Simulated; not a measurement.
**Band-structure calculation, with input and output: HfS₃ (part 2 of 2)**

The same run, continued: HfS₃ (P2₁/m, 8 atoms in the cell); DFT, r2SCAN+rVV10, plane waves, PAW, no spin polarisation; cutoff 500 eV, 6×8×4 k-mesh, Fermi–Dirac smearing of 0.03 eV. The structure derives from a Materials Project entry. The geometry comes from this level: r2scan-rvv10.

Geometry of the input (Å; fractional positions):
```
5.1033  0.0000  0.0100
0.0000  3.5971  0.0000
-1.1804  0.0000  8.9071
Hf 0.2851  0.7500  0.6547
Hf 0.7149  0.2500  0.3453
S  0.8767  0.7500  0.1699
S  0.1233  0.2500  0.8301
S  0.2377  0.2500  0.4467
S  0.7623  0.7500  0.5533
S  0.5302  0.2500  0.8277
S  0.4698  0.7500  0.1723
```

**File rho_z.tsv**
```
# z_ang	rho[e/angstrom^3]
# format = dft-planar-average/11
# lattice	5.103298261	0.000000000	0.009972800
# lattice	0.000000000	3.597121092	0.000000000
# lattice	-1.180420568	0.000000000	8.907056450
# sites	8
# site	72	0.681893860	2.697840819	5.834587268
# site	72	3.240983832	0.899280273	3.082441982
# site	16	4.273699345	2.697840819	1.522135567
# site	16	-0.350821653	0.899280273	7.394893683
# site	16	0.685615070	0.899280273	3.981217214
# site	16	3.237262623	2.697840819	4.935812036
# site	16	1.728887644	0.899280273	7.377238107
# site	16	2.193990049	2.697840819	1.539791144
0.000000	4.521519e-2
0.119799	4.848652e-2
0.239598	5.864320e-2
0.359397	7.668151e-2
0.479197	1.040751e-1
0.598996	1.422777e-1
0.718795	1.912926e-1
0.838594	2.476380e-1
0.958393	3.036081e-1
1.078192	3.494668e-1
1.197991	3.784045e-1
1.317790	3.909771e-1
1.437590	3.948210e-1
1.557389	3.990097e-1
1.677188	4.072216e-1
1.796987	4.151914e-1
1.916786	4.148475e-1
2.036585	4.025906e-1
2.156384	3.860757e-1
2.276183	3.855128e-1
2.395983	4.291931e-1
2.515782	5.441210e-1
2.635581	7.420396e-1
2.755380	1.004673e0
2.875179	1.278252e0
2.994978	1.487234e0
3.114777	1.565829e0
3.234576	1.490120e0
3.354376	1.289525e0
3.474175	1.029869e0
3.593974	7.803026e-1
3.713773	5.861265e-1
3.833572	4.612758e-1
3.953371	3.974944e-1
4.073170	3.776296e-1
4.192969	3.836881e-1
4.312769	3.993174e-1
4.432568	4.110990e-1
4.552367	4.110990e-1
4.672166	3.993174e-1
4.791965	3.836881e-1
4.911764	3.776296e-1
5.031563	3.974944e-1
5.151362	4.612758e-1
5.271162	5.861265e-1
5.390961	7.803026e-1
5.510760	1.029869e0
5.630559	1.289525e0
5.750358	1.490120e0
5.870157	1.565829e0
5.989956	1.487234e0
6.109755	1.278252e0
6.229555	1.004673e0
6.349354	7.420396e-1
6.469153	5.441210e-1
6.588952	4.291931e-1
6.708751	3.855128e-1
6.828550	3.860757e-1
6.948349	4.025906e-1
7.068148	4.148475e-1
7.187948	4.151914e-1
7.307747	4.072216e-1
7.427546	3.990097e-1
7.547345	3.948210e-1
7.667144	3.909771e-1
7.786943	3.784045e-1
7.906742	3.494668e-1
8.026541	3.036081e-1
8.146341	2.476380e-1
8.266140	1.912926e-1
8.385939	1.422777e-1
8.505738	1.040751e-1
8.625537	7.668151e-2
8.745336	5.864320e-2
8.865135	4.848652e-2
```

**File v_z.tsv**
```
# z_ang	v_es[eV]	v_tot[eV]
# format = dft-planar-average/11
# xc	r2scan
# density_cutoff_ev	2500
# datasets	Hf=:simpson_from_first_knot:soft:shift=0	S=:simpson_from_first_knot:soft:shift=0
# lattice	5.103298261	0.000000000	0.009972800
# lattice	0.000000000	3.597121092	0.000000000
# lattice	-1.180420568	0.000000000	8.907056450
# sites	8
# site	72	0.681893860	2.697840819	5.834587268
# site	72	3.240983832	0.899280273	3.082441982
# site	16	4.273699345	2.697840819	1.522135567
# site	16	-0.350821653	0.899280273	7.394893683
# site	16	0.685615070	0.899280273	3.981217214
# site	16	3.237262623	2.697840819	4.935812036
# site	16	1.728887644	0.899280273	7.377238107
# site	16	2.193990049	2.697840819	1.539791144
0.000000	1.450518e1	9.288284e0
0.119799	1.444706e1	8.981498e0
0.239598	1.426306e1	8.260438e0
0.359397	1.392827e1	7.341658e0
0.479197	1.339518e1	6.171941e0
0.598996	1.258481e1	4.624071e0
0.718795	1.132672e1	2.603955e0
0.838594	9.531286e0	8.457644e-2
0.958393	7.421307e0	-2.736671e0
1.078192	5.433257e0	-5.372115e0
1.197991	3.909342e0	-7.400745e0
1.317790	2.904043e0	-8.859417e0
1.437590	2.298052e0	-9.806420e0
1.557389	1.980932e0	-1.026886e1
1.677188	1.915806e0	-1.032087e1
1.796987	2.133819e0	-9.902900e0
1.916786	2.727371e0	-9.082541e0
2.036585	3.738190e0	-7.832969e0
2.156384	4.959836e0	-6.335893e0
2.276183	5.936815e0	-5.160843e0
2.395983	6.327575e0	-4.617797e0
2.515782	6.148785e0	-4.732268e0
2.635581	5.698666e0	-5.253782e0
2.755380	5.215888e0	-5.887181e0
2.875179	4.772634e0	-6.555714e0
2.994978	4.370119e0	-7.165682e0
3.114777	3.958245e0	-7.827968e0
3.234576	3.458621e0	-8.510901e0
3.354376	2.893964e0	-9.107762e0
3.474175	2.457113e0	-9.558405e0
3.593974	2.381871e0	-9.587566e0
3.713773	2.745718e0	-9.188267e0
3.833572	3.390504e0	-8.523359e0
3.953371	4.060184e0	-7.814329e0
4.073170	4.519674e0	-7.378596e0
4.192969	4.626111e0	-7.368399e0
4.312769	4.449618e0	-7.585437e0
4.432568	4.239048e0	-7.853702e0
4.552367	4.239048e0	-7.853702e0
4.672166	4.449618e0	-7.585437e0
4.791965	4.626111e0	-7.368399e0
4.911764	4.519674e0	-7.378596e0
5.031563	4.060184e0	-7.814329e0
5.151362	3.390504e0	-8.523359e0
5.271162	2.745718e0	-9.188267e0
5.390961	2.381871e0	-9.587566e0
5.510760	2.457113e0	-9.558405e0
5.630559	2.893964e0	-9.107762e0
5.750358	3.458621e0	-8.510901e0
5.870157	3.958245e0	-7.827968e0
5.989956	4.370119e0	-7.165682e0
6.109755	4.772634e0	-6.555714e0
6.229555	5.215888e0	-5.887181e0
6.349354	5.698666e0	-5.253782e0
6.469153	6.148785e0	-4.732268e0
6.588952	6.327575e0	-4.617797e0
6.708751	5.936815e0	-5.160843e0
6.828550	4.959836e0	-6.335893e0
6.948349	3.738190e0	-7.832969e0
7.068148	2.727371e0	-9.082541e0
7.187948	2.133819e0	-9.902900e0
7.307747	1.915806e0	-1.032087e1
7.427546	1.980932e0	-1.026886e1
7.547345	2.298052e0	-9.806420e0
7.667144	2.904043e0	-8.859417e0
7.786943	3.909342e0	-7.400745e0
7.906742	5.433257e0	-5.372115e0
8.026541	7.421307e0	-2.736671e0
8.146341	9.531286e0	8.457644e-2
8.266140	1.132672e1	2.603955e0
8.385939	1.258481e1	4.624071e0
8.505738	1.339518e1	6.171941e0
8.625537	1.392827e1	7.341658e0
8.745336	1.426306e1	8.260438e0
8.865135	1.444706e1	8.981498e0
```

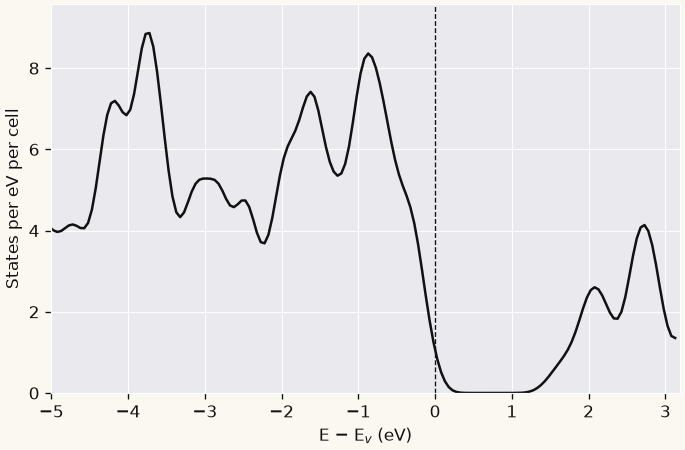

Figure 1. Density of states (the curve is built from the levels of the k mesh with Gaussians 0.3 eV wide, which also blur the band edges), with energies from the valence-band top. There is a gap of 1.44 eV on the k-point mesh. The curves stop near 2.4 eV above the Fermi level, where the computed bands end. Small ripples come from the finite k-point mesh.

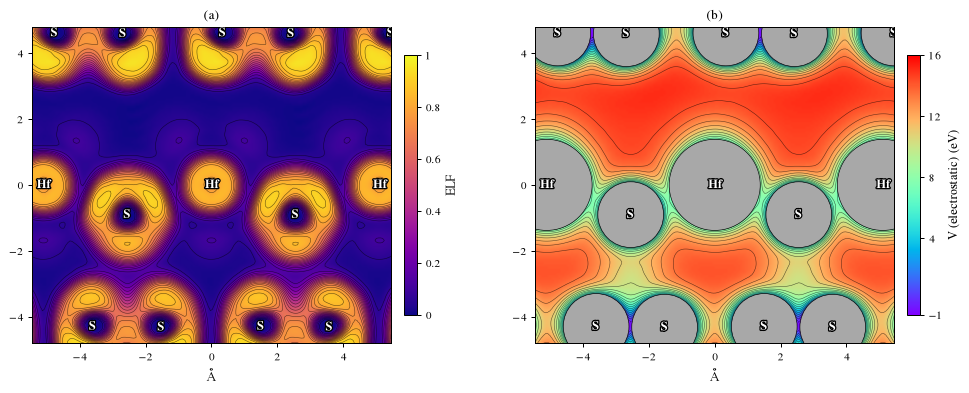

Figure 2. (a) electron localisation function; (b) electrostatic potential (local pseudopotential plus Hartree) felt by an electron on the (010) plane of the conventional cell. Grey discs, where drawn, cover atomic cores. The section cuts through Hf and S sites. S–S (2.08 Å): the ELF peaks at about 0.75 between the atoms (localised, shared-pair bonding). Hf–S (2.71 Å): the ELF is about 0.40 at the midpoint. The strong features right at Hf lie inside the PAW spheres (semicore, d or f shells) and say nothing about bonding. Outside the cores the potential energy rises away from the atoms and is highest about 2.0 Å from the nearest atoms; outside the discs it spans about 16 eV, and its zero is arbitrary. In a PAW calculation such maps are meaningful between the atoms, not at the nuclei.

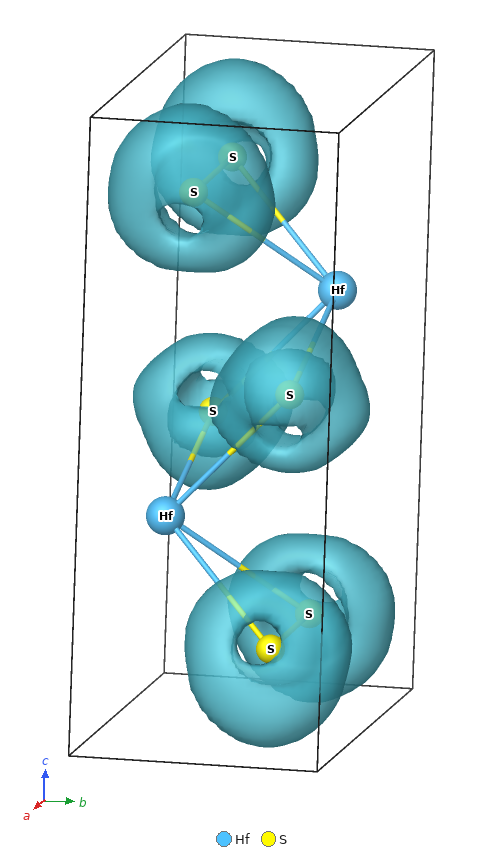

Figure 3. Isosurface of the ELF at 0.8 (cyan), seen slightly off an axis. Only the valence region is drawn (cores and ρ < 0.01 e/Å³ removed). Sticks mark near contacts. The outline is the cell set on symmetry axes. Along the contacts the grid gives the following. Hf–S (2.58 Å): the ELF is about 0.45 at the midpoint.

Run time: the r2SCAN+rVV10 single point behind this (8 atoms in its input) needed 15 s (wall time) on 4 threads of Intel Xeon 6975P-C (Granite Rapids), with a peak memory of 1.4 GiB. Launch command: `dft run input.yaml --threads 4 --pin off --max-ram 4608MiB --backend cpu --events-out ev --progress --plain --runs-dir out`. The host was shared, so the time is rough. The program was a development build.
